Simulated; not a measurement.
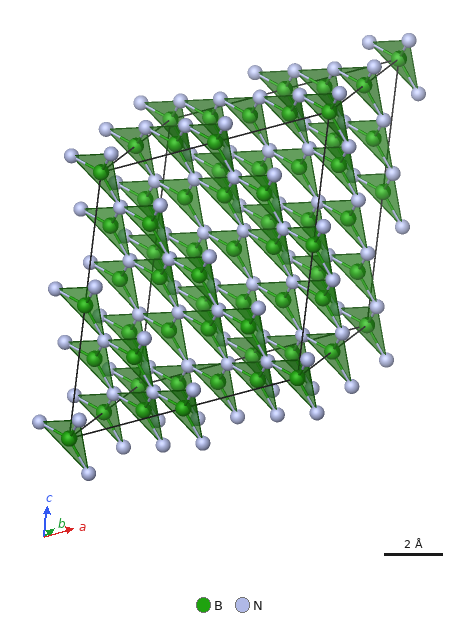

Figure 1. The input geometry (polyhedral view of the cell of the calculation, seen slightly off an axis; polyhedra are completed across the faces of the cell). An atom can appear more than once, as a periodic image.

# Single-point calculation of BN (part 1 of 2)

- system: BN (Fmm2, 64 atoms in the cell)
- method: DFT PBE, scalar-relativistic, plane waves, PAW, no spin polarisation

The structure derives from a Materials Project entry.

Input
```yaml
crystal:
  lattice:
    - [0.0, 6.990632, 4.332182]
    - [5.006528, 6.990631, -4.332182]
    - [-5.006528, 6.990632, -4.332183]
  atoms:
    - { symbol: B, position: [0.250024, 0.249988, 0.999988] }
    - { symbol: B, position: [0.500024, 0.499988, 0.999988] }
    - { symbol: B, position: [0.750024, 0.749988, 0.999988] }
    - { symbol: B, position: [2.4e-05, 0.999988, 0.999988] }
    - { symbol: B, position: [0.500024, 0.249988, 0.749988] }
    - { symbol: B, position: [0.750024, 0.499988, 0.749988] }
    - { symbol: B, position: [2.4e-05, 0.749988, 0.749988] }
    - { symbol: B, position: [0.250024, 0.999988, 0.749988] }
    - { symbol: B, position: [0.750024, 0.249988, 0.499988] }
    - { symbol: B, position: [2.4e-05, 0.499988, 0.499988] }
    - { symbol: B, position: [0.250024, 0.749988, 0.499988] }
    - { symbol: B, position: [0.500024, 0.999988, 0.499988] }
    - { symbol: B, position: [2.4e-05, 0.249988, 0.249988] }
    - { symbol: B, position: [0.250024, 0.499988, 0.249988] }
    - { symbol: B, position: [0.500024, 0.749988, 0.249988] }
    - { symbol: B, position: [0.750024, 0.999988, 0.249988] }
    - { symbol: B, position: [0.750024, 0.249988, 0.999988] }
    - { symbol: B, position: [2.4e-05, 0.499988, 0.999988] }
    - { symbol: B, position: [0.250024, 0.749988, 0.999988] }
    - { symbol: B, position: [0.500024, 0.999988, 0.999988] }
    - { symbol: B, position: [2.4e-05, 0.249988, 0.749988] }
    - { symbol: B, position: [0.250024, 0.499988, 0.749988] }
    - { symbol: B, position: [0.500024, 0.749988, 0.749988] }
    - { symbol: B, position: [0.750024, 0.999988, 0.749988] }
    - { symbol: B, position: [0.250024, 0.249988, 0.499988] }
    - { symbol: B, position: [0.500024, 0.499988, 0.499988] }
    - { symbol: B, position: [0.750024, 0.749988, 0.499988] }
    - { symbol: B, position: [2.4e-05, 0.999988, 0.499988] }
    - { symbol: B, position: [0.500024, 0.249988, 0.249988] }
    - { symbol: B, position: [0.750024, 0.499988, 0.249988] }
    - { symbol: B, position: [2.4e-05, 0.749988, 0.249988] }
    - { symbol: B, position: [0.250024, 0.999988, 0.249988] }
    - { symbol: "N", position: [0.583326, 0.083337, 0.833337] }
    - { symbol: "N", position: [0.833326, 0.333337, 0.833337] }
    - { symbol: "N", position: [0.083326, 0.583337, 0.833337] }
    - { symbol: "N", position: [0.333326, 0.833337, 0.833337] }
    - { symbol: "N", position: [0.833326, 0.083337, 0.583337] }
    - { symbol: "N", position: [0.083326, 0.333337, 0.583337] }
    - { symbol: "N", position: [0.333326, 0.583337, 0.583337] }
    - { symbol: "N", position: [0.583326, 0.833337, 0.583337] }
    - { symbol: "N", position: [0.083326, 0.083337, 0.333337] }
    - { symbol: "N", position: [0.333326, 0.333337, 0.333337] }
    - { symbol: "N", position: [0.583326, 0.583337, 0.333337] }
    - { symbol: "N", position: [0.833326, 0.833337, 0.333337] }
    - { symbol: "N", position: [0.333326, 0.083337, 0.083337] }
    - { symbol: "N", position: [0.583326, 0.333337, 0.083337] }
    - { symbol: "N", position: [0.833326, 0.583337, 0.083337] }
    - { symbol: "N", position: [0.083326, 0.833337, 0.083337] }
    - { symbol: "N", position: [0.083326, 0.083337, 0.833337] }
    - { symbol: "N", position: [0.333326, 0.333337, 0.833337] }
    - { symbol: "N", position: [0.583326, 0.583337, 0.833337] }
    - { symbol: "N", position: [0.833326, 0.833337, 0.833337] }
    - { symbol: "N", position: [0.333326, 0.083337, 0.583337] }
    - { symbol: "N", position: [0.583326, 0.333337, 0.583337] }
    - { symbol: "N", position: [0.833326, 0.583337, 0.583337] }
    - { symbol: "N", position: [0.083326, 0.833337, 0.583337] }
    - { symbol: "N", position: [0.583326, 0.083337, 0.333337] }
    - { symbol: "N", position: [0.833326, 0.333337, 0.333337] }
    - { symbol: "N", position: [0.083326, 0.583337, 0.333337] }
    - { symbol: "N", position: [0.333326, 0.833337, 0.333337] }
    - { symbol: "N", position: [0.833326, 0.083337, 0.083337] }
    - { symbol: "N", position: [0.083326, 0.333337, 0.083337] }
    - { symbol: "N", position: [0.333326, 0.583337, 0.083337] }
    - { symbol: "N", position: [0.583326, 0.833337, 0.083337] }
basis:
  ecutwfc: 420
  fft_grid_basis: typed
kpoints:
  mp_grid: { grid: [2, 2, 2] }
hamiltonian:
  xc: pbe
  pseudopotentials: { kind: paw }
scf:
  occupations: { method: gaussian, width: 0.05 }
output:
  forces: true
  stress: false
  eigenvalues: true
  bader: false
  write_density: true
  volumetric_format: npy
```

Launch command:
```bash
dft run input.yaml --threads 4 --pin off --max-ram 10240MiB --backend cpu --events-out ev --progress --plain --runs-dir out
```

Log
```
Engine: dft, aarch64-unknown-linux-gnu
Pseudopotentials: kind: paw
Pseudopotential: B, paw, valence charge 3, recommended cutoff 420 eV (normal), B.paw
Pseudopotential: N, paw, valence charge 5, recommended cutoff 420 eV (normal), N.paw
Functional definition: PBE
  parameter kappa = 0.804
  parameter beta = 0.06672455060314922
  exchange = pbe_x(kappa = kappa, mu = beta*pi^2/3)
  correlation = pbe_c(beta = beta)
Crystal: 64 atoms, lattice volume = 606.485 Å³
Basis set: ecut = 420 eV, 11845 PW (Γ), exchange–correlation on 120×144×144 points (8 copies of the dense FFT grid, shifted against one another)
Bands: 192, of which v1, the nominal top of the filled ones, is band 128 counted from 1 (127 counted from 0)
Symmetry: 64 space group operations
Space group: Fmm2 (ITA 42), of the structure as read, at distance tolerance 8.5e-5 Å
k-points: 6 of 8
Non-local potential: B, projectors of the file, l = 0: 2, l = 1: 2, l = 2: 1
Non-local potential: N, projectors of the file, l = 0: 2, l = 1: 2, l = 2: 1
PAW form: soft (Blöchl's): semilocal exchange-correlation on the pseudo side does not see the compensation charge
PAW one-centre angular grid: B, 110 points (default); XC on 64 Gauss nodes
PAW one-centre angular grid: N, 110 points (default); XC on 64 Gauss nodes
Initial density: superposition of atomic densities (neutral atoms: chi_scale 0, normalization atom), corrected by the library's trained network
Initial wavefunctions: pseudopotential atomic-orbital guess
Functional: x = pbe(κ = 0.804, μ = 0.2195149727645171), c = pbe(β = 0.06672455060314922)
SCF iter   1: F=—  HF=-17357.220140 eV  |F-HF|=—  |Δ(HF+E_count)|=         —  Δρ=1.89e-3  dr2=9.17e-3  ethr=1.77e-3  ⟨swp⟩=6.0  Hψ=5210  notcnv=0  defer=157
preconditioner: auto → Resta (q_TF=auto, 2.363 Å⁻¹)  ε∞=3.4  [insulator: Δε(μ)=3.815 eV  Ē_g=15.700 eV  σ=0.050 eV  W_gap=1.00  n_scr=136 (ndim 8)  ℏωp=24.1 eV  f_vac=0.044  D(μ)=0.00/eV (n_scr^D=0)  ε∞_Penn≈3.4]
SCF iter   2: F=—  HF=-17357.240249 eV  |F-HF|=—  |Δ(HF+E_count)|=   2.01e-2  Δρ=8.51e-4  dr2=7.79e-4  ethr=3.58e-6  ⟨swp⟩=2.0  Hψ=2097  notcnv=0  defer=240
SCF iter   3: F=—  HF=-17357.246507 eV  |F-HF|=—  |Δ(HF+E_count)|=   6.26e-3  Δρ=3.65e-4  dr2=1.80e-4  ethr=3.04e-7  ⟨swp⟩=2.0  Hψ=1438  notcnv=0  defer=21
automatic band count: iteration 3 solves 148 bands in place of 192: the levels show a gap, and the empty bands left out lie too high to hold charge; the band table lists the bands solved (type scf.n_extra_bands for more)
SCF iter   4: F=—  HF=-17357.247934 eV  |F-HF|=—  |Δ(HF+E_count)|=   1.43e-3  Δρ=3.02e-5  dr2=6.04e-6  ethr=7.05e-8  ⟨swp⟩=2.0  Hψ=1568  notcnv=0  defer=21
SCF iter   5: F=—  HF=-17357.247344 eV  |F-HF|=—  |Δ(HF+E_count)|=   5.90e-4  Δρ=6.57e-6  dr2=1.63e-7  ethr=2.36e-9  ⟨swp⟩=2.0  Hψ=1568  notcnv=0  defer=21
SCF iter   6: F=-17357.247344 eV  HF=-17357.247344 eV  |F-HF|=5.19e-8  |Δ(HF+E_count)|=   2.24e-7  Δρ=2.24e-6  dr2=1.40e-8  ethr=3.91e-11  ⟨swp⟩=7.3  Hψ=3081  notcnv=0
SCF 1 converged in 6 iterations: F = -17357.247344 eV  dr2 = 1.40e-8
  greatest PAW one-centre occupation: 0.798 electrons in one spin orbital (limit 2), on the N atom at site 63 (counted from 0), in its partial waves of l = 0
SCF converged after 6 iterations
Free energy (F): -17357.247344 eV
Harris-Foulkes:  -17357.247344 eV  (|F-HF|=5.19e-8)
Internal energy: -17357.247344 eV  (E = F + TS)
E sigma→0 (E₀):  -17357.247344 eV
Fermi energy:    6.270840 eV
--- Per-component energies (eV) ---
  E_band       = -741.664074
  E_kinetic    = 5870.850787
  E_local      = -11954.091416  (includes V_loc(G=0)·N_el)
  E_nonlocal   = 1851.073818
  E_hartree    = 3941.158629
  E_xc         = -2950.588519
  E_vxc        = -3660.433466  (∫ρ·V_xc dr)
  E_paw        = -6618.573137  (= ΣΔE_a)
  E_vpaw       = -731.384112  (= ΣTr[D̂ρ^β])
  E_aug_tail   = 0.003196  (compensation charges beyond the density's cutoff)
  E_ewald      = -7497.080702
  E_smearing   = -0.000000  (= −TS)
  E_closure    = -0.000000  (closes the sum)
  Σ components = -17357.247344   (vs F -17357.247344, Δ=0.00e0)
--- Forces (eV/Å), atoms counted from 1 ---
  atom   1  B     -0.00000000    -0.00006423     0.00980234
  atom   2  B     -0.00000000    -0.00006423     0.00980234
  atom   3  B     -0.00000000    -0.00006423     0.00980234
  atom   4  B     -0.00000000    -0.00006423     0.00980234
  atom   5  B     -0.00000000    -0.00006423     0.00980234
  atom   6  B     -0.00000000    -0.00006423     0.00980234
  atom   7  B     -0.00000000    -0.00006423     0.00980234
  atom   8  B     -0.00000000    -0.00006423     0.00980234
  atom   9  B     -0.00000000    -0.00006423     0.00980234
  atom  10  B     -0.00000000    -0.00006423     0.00980234
  atom  11  B     -0.00000000    -0.00006423     0.00980234
  atom  12  B     -0.00000000    -0.00006423     0.00980234
  atom  13  B     -0.00000000    -0.00006423     0.00980234
  atom  14  B     -0.00000000    -0.00006423     0.00980234
  atom  15  B     -0.00000000    -0.00006423     0.00980234
  atom  16  B     -0.00000000    -0.00006423     0.00980234
  atom  17  B     -0.00000000    -0.00006423     0.00980234
  atom  18  B     -0.00000000    -0.00006423     0.00980234
  atom  19  B     -0.00000000    -0.00006423     0.00980234
  atom  20  B     -0.00000000    -0.00006423     0.00980234
  atom  21  B     -0.00000000    -0.00006423     0.00980234
  atom  22  B     -0.00000000    -0.00006423     0.00980234
  atom  23  B     -0.00000000    -0.00006423     0.00980234
  atom  24  B     -0.00000000    -0.00006423     0.00980234
  atom  25  B     -0.00000000    -0.00006423     0.00980234
  atom  26  B     -0.00000000    -0.00006423     0.00980234
  atom  27  B     -0.00000000    -0.00006423     0.00980234
  atom  28  B     -0.00000000    -0.00006423     0.00980234
  atom  29  B     -0.00000000    -0.00006423     0.00980234
  atom  30  B     -0.00000000    -0.00006423     0.00980234
  atom  31  B     -0.00000000    -0.00006423     0.00980234
  atom  32  B     -0.00000000    -0.00006423     0.00980234
  atom  33  N      0.00000000     0.00006347    -0.00980209
  atom  34  N      0.00000000     0.00006347    -0.00980209
  atom  35  N      0.00000000     0.00006347    -0.00980209
  atom  36  N      0.00000000     0.00006347    -0.00980209
  atom  37  N      0.00000000     0.00006347    -0.00980209
  atom  38  N      0.00000000     0.00006347    -0.00980209
  atom  39  N      0.00000000     0.00006347    -0.00980209
  atom  40  N      0.00000000     0.00006347    -0.00980209
  atom  41  N      0.00000000     0.00006347    -0.00980209
  atom  42  N      0.00000000     0.00006347    -0.00980209
  atom  43  N      0.00000000     0.00006347    -0.00980209
  atom  44  N      0.00000000     0.00006347    -0.00980209
  atom  45  N      0.00000000     0.00006347    -0.00980209
  atom  46  N      0.00000000     0.00006347    -0.00980209
  atom  47  N      0.00000000     0.00006347    -0.00980209
  atom  48  N      0.00000000     0.00006347    -0.00980209
  atom  49  N      0.00000000     0.00006347    -0.00980209
  atom  50  N      0.00000000     0.00006347    -0.00980209
  atom  51  N      0.00000000     0.00006347    -0.00980209
  atom  52  N      0.00000000     0.00006347    -0.00980209
  atom  53  N      0.00000000     0.00006347    -0.00980209
  atom  54  N      0.00000000     0.00006347    -0.00980209
  atom  55  N      0.00000000     0.00006347    -0.00980209
  atom  56  N      0.00000000     0.00006347    -0.00980209
  atom  57  N      0.00000000     0.00006347    -0.00980209
  atom  58  N      0.00000000     0.00006347    -0.00980209
  atom  59  N      0.00000000     0.00006347    -0.00980209
```

A run of the calculation behind this (64 atoms in its input) took 8.1 s of wall time on 4 threads of Arm Neoverse V2, with a peak memory of 2.6 GiB. The host was shared, so the time is rough. The program was a development build.
